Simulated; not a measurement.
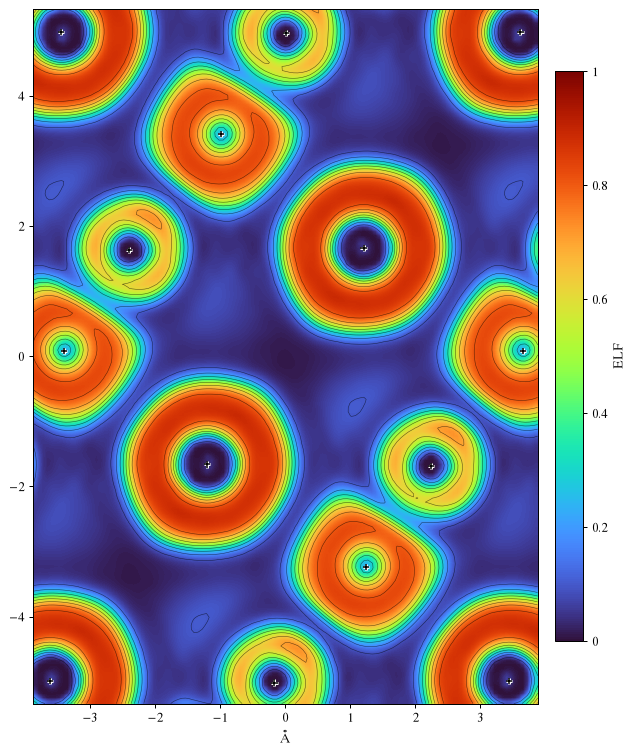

The ELF on a plane through atoms (crosses mark nuclei in the plane).

The calculation used DFT PBE, scalar-relativistic, plane waves, PAW.

Candidates:
A. LaTi9O20 (cell with a defect), a = 7.72 Å, b = 7.72 Å, c = 7.72 Å, α = 102.18°, β = 113.24°, γ = 113.24°. Spin-polarised.
B. ScTi9O20 (cell charge −1, with a compensating background) (cell with a defect), a = 7.72 Å, b = 7.72 Å, c = 7.72 Å, α = 102.18°, β = 113.24°, γ = 113.24°. Computed without spin polarisation.
C. BaTiO3, a = 7.06 Å, b = 7.06 Å, c = 9.15 Å, α = 74.73°, β = 74.73°, γ = 68.53°. Space group Amm2; a structure from a database of computed crystals, not necessarily the ambient phase; computed without spin polarisation.

Q: Which candidate gave the map?

A: Candidate C: BaTiO3 on the (101) plane of the calculation cell, which holds Ba, Ti and O. Ti–O (1.85 Å): the ELF peaks at about 0.80 in the valence shell of O, 0.6 Å from its nucleus, and is about 0.25 at the midpoint; no localised pair shows between them. Ba–O (2.92 Å): the ELF is about 0.10 at the midpoint (an ionic contact with no shared pair).

Wall-clock times with 30 atoms in the input: PBE single point, 9.7 s on 8 threads of Arm Neoverse V1; PBE relaxation (2 runs), 19 s to 1.9 min each on 8 threads of Arm Neoverse V2. Each time covers all that its run computed. The hosts were shared with other jobs. The program was a development build.
